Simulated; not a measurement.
A periodic structure is given below.

```
CELL_PARAMETERS angstrom
3.11382 0.00000 0.00000
-1.55691 2.69665 0.00000
0.00000 0.00000 4.98359
ATOMIC_POSITIONS crystal
Al 0.33333 0.66667 0.00151
Al 0.66667 0.33333 0.50151
N 0.33333 0.66667 0.38349
N 0.66667 0.33333 0.88349
```

Question: Interpret the file: composition, symmetry and coordination.

Answer: It has the composition AlN. Space group: P6_3mc (No. 186). Lattice: primitive hexagonal. Type of structure: wurtzite. It has 4 atoms to the cell (2 Al, 2 N). The polyhedra are AlN4 tetrahedra; they share corners. Al bonds to four N in a tetrahedral arrangement at 1.89 to 1.90 Å. N is coordinated by four Al in a tetrahedral arrangement at 1.89 to 1.90 Å. The bonds build a three-dimensional framework.

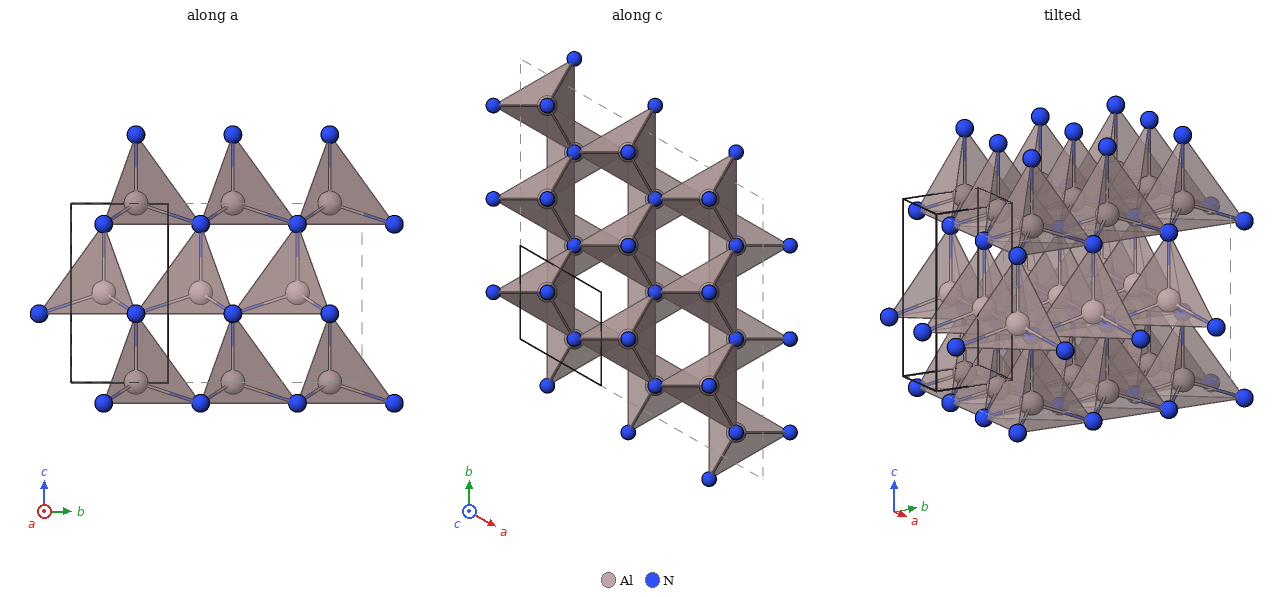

The image is a polyhedral drawing of a crystal, viewed along the a axis, along the c axis and slightly off an axis. 3×3×1 cells are drawn; the solid outline is the conventional unit cell. A few atoms beyond the faces are included.

It goes back to a structure as deposited in the Crystallography Open Database. A relaxation with DFT PBEsol, scalar-relativistic, plane waves, PAW gave the geometry drawn.

Time and hardware: the PBEsol cell relaxation behind this (4 atoms in its input) took 9.8 s of wall time on 4 threads of Arm Neoverse V2, with a peak memory of 0.38 GiB. Launch command: `dft run input.yaml --threads 4 --pin off --max-ram 7168MiB --backend cpu --events-out ev --progress --plain --runs-dir out`. The host was shared, and the program was a development build.
